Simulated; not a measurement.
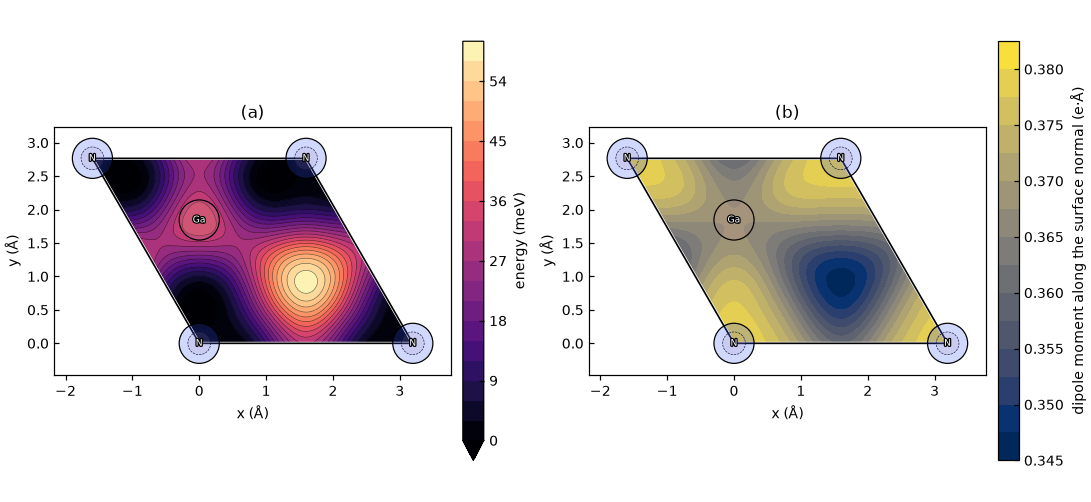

Au on a GaN(111) slab cut from the F-43m phase, its upper half relaxed before the scan (16 atoms of substrate and one adsorbate in a 2 × 2 cell). Au is moved over the surface cell at a fixed height above a rigid substrate; the origin of the map has the adsorbate above N9; the height is held at 2.50 Å. Places are given modulo a cell vector. The map is drawn in real space over the plane of the surface. Grid: 6 × 6 points; 10 points were computed and 26 follow by symmetry. Places are given in fractions of the 1 × 1 surface cell. Energies are in meV, from the lowest grid point. At a fixed height the lowest place need not be the adsorption site. These are results of DFT PBE+D3(BJ), scalar-relativistic, plane waves, PAW, not measurements. Settings: cutoff 420 eV, k-mesh 6×6×1, gaussian smearing 0.05 eV, spin-polarised.

Panel (a) is the energy and panel (b) the computed dipole moment along the surface normal on the same grid.

In the figure: filled contours, labelled circles for the atoms of the top layer and small ones for the second layer, the outline of one cell of the plane. Between grid points the surface is interpolated.

How does the dipole moment along the surface normal vary over the map, and what is it at the lowest grid point?

Answer. It runs from 0.35 e·Å at a sixfold hollow (Ga–Ga–Ga–N–N–N) over a third-layer N atom, (4/6, 2/6) of the cell vectors to 0.38 e·Å at the top site over a surface N atom, (0/6, 0/6) of the cell vectors. At the lowest grid point, (0/6, 1/6) of the cell vectors [nearest 1 N at 2.56 Å], it is 0.38 e·Å.

PAW datasets: the set soft_1.

Cost: the run behind this (17 atoms in its input) took 35 min of wall time on 4 threads of Arm Neoverse N1. Command: `dft run input.yaml --threads 4 --pin off --max-ram 12288MiB --backend cpu --events-out ev --progress --plain --runs-dir out`. The host was shared, and the program was a development build.
